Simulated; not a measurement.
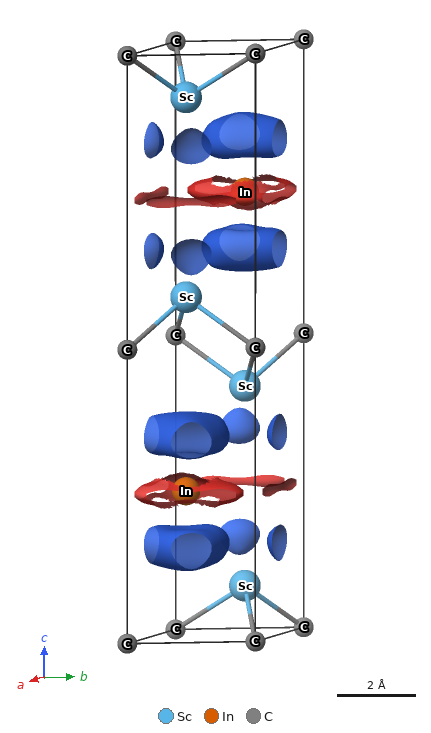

Figure 1: Sc2InC. Density of the crystal less the densities of its In sublattice and of the rest (Sc and C), each computed alone with the atoms in place (the rest with spin, the In sublattice without): blue surfaces at +0.03 and red ones at −0.03 e/Å³, in the conventional cell seen slightly off an axis (the regions close to the nuclei are left out). Cores are masked to 1.0 Å (Sc), 0.9 Å (In) and 0.6 Å (C).

Space group P6_3/mmc. The cell comes from a database of computed structures, not from a measurement.

Method: DFT PBE, scalar-relativistic, plane waves, PAW.

In a PAW calculation such maps are meaningful between the atoms, not at the nuclei.

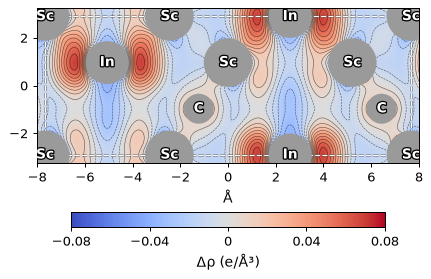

Second picture: a map on the (110) plane of the conventional cell, with grey discs over the atomic cores.

Q: What does the difference density show?

A: Over the whole cell, outside the masked cores, the largest gain, 0.07 e/Å³, lies 1.4 Å from an indium nucleus, and the largest loss lies at the edge of the masked core of In.
About 0.6 e is rearranged for each In atom.

Q: What is E(crystal) − E(In sublattice) − E(rest) for each In atom?

A: E(crystal) − E(In sublattice) − E(rest) is −2.3 eV for each In atom (negative: bound). The references are the frozen sublattices, not the elements, so this isn't a formation energy. A moment in a sublattice run without spin would make it less negative.

Cost: 3 timed runs behind this (inputs of 2 to 8 atoms) took 13 s to 1.9 min of wall time each, on 2 threads of Arm Neoverse N1. Launch command: `dft run input.yaml --threads 2 --pin off --max-ram 4096MiB --backend cpu --events-out ev --progress --plain --runs-dir out`. The hosts were shared, and the program was a development build.
